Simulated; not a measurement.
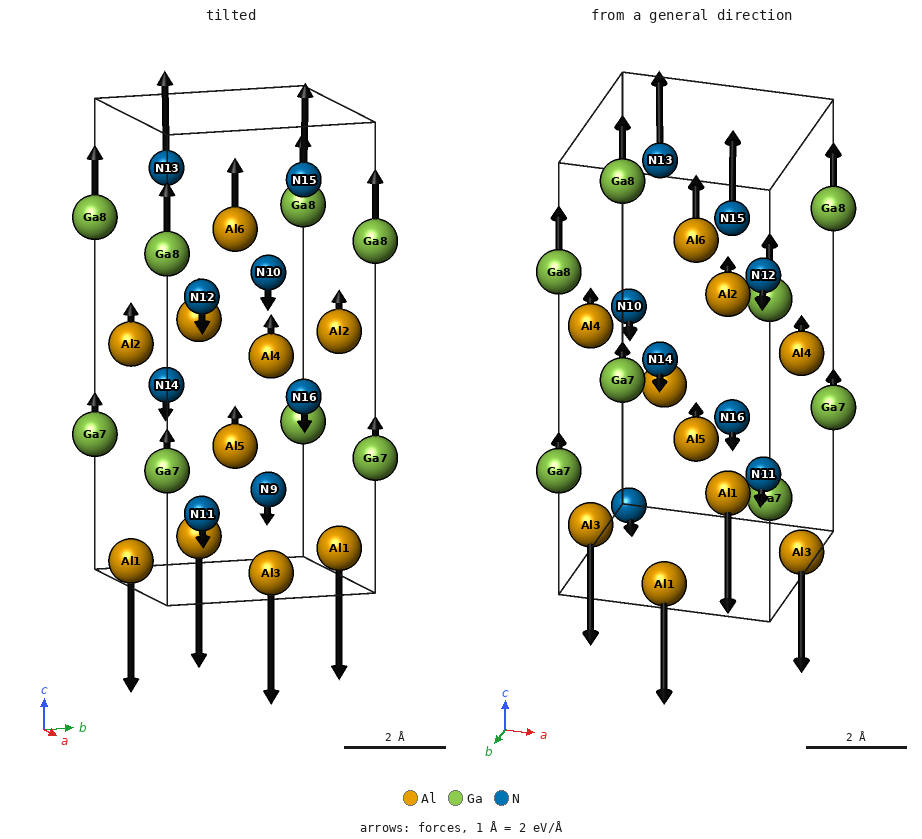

Spheres-only model, viewed slightly off an axis and from a general direction. The edges of the simulation cell are marked. The arrows are the computed forces on the atoms.

System: Al3GaN4. Method used: unnamed code, DFT PBEsol, scalar-relativistic, plane waves, PAW. It ran with wavefunction cutoff 420 eV, k-grid 5×5×3, Gaussian smearing of 0.05 eV, no spin polarisation.

### Would an optimiser stop at this geometry?

No. The atoms still feel forces of up to about 4.5 eV/Å, far above a usual threshold of 0.01 to 0.03 eV/Å.

### Find the atom with the largest force.

Al1 and Al3, about 4.5 eV/Å.

The initial geometry was a structure listed in the Materials Project. The crystal was then opened or pressed together across a cut. It went into a calculation with the program.

The PBEsol single point behind this (16 atoms in its input) took 13 s of wall time on 2 threads of Intel Xeon Platinum 8259CL (Skylake/Cascade Lake), with a peak memory of 0.54 GiB. The host was shared, and the program was a development build.
